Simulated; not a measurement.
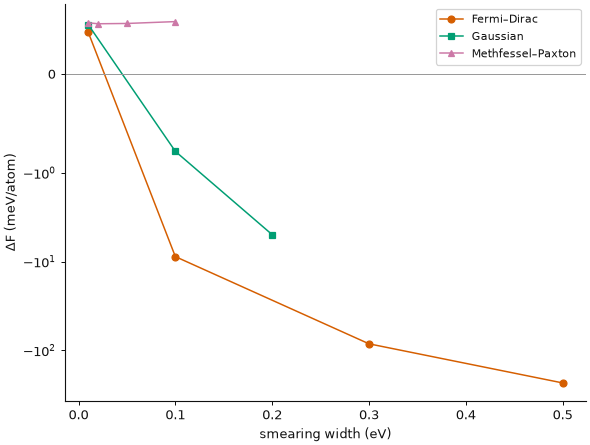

Free energy against smearing width for several smearing schemes.
- system: Sn (I4/mmm, 1 atom in the cell)
- method: DFT r2SCAN, scalar-relativistic, plane waves, PAW; cutoff 500 eV, 18×18×18 k-mesh
ΔF is counted from the tetrahedron result.

How far does each scheme shift the free energy at its largest width?

Fermi–Dirac smearing: −230 meV/atom at 0.5 eV. Gaussian smearing: −5 meV/atom at 0.2 eV. Methfessel–Paxton smearing: within 1 meV/atom of zero at 0.1 eV.

Run times: 12 timed runs behind this (r2SCAN single point) needed 11 to 51 s of wall time each (median 39 s), on one thread of Intel Xeon 6975P-C (Granite Rapids) or Intel Xeon at 2.5 GHz (Skylake/Cascade Lake). Shared hosts; development build.
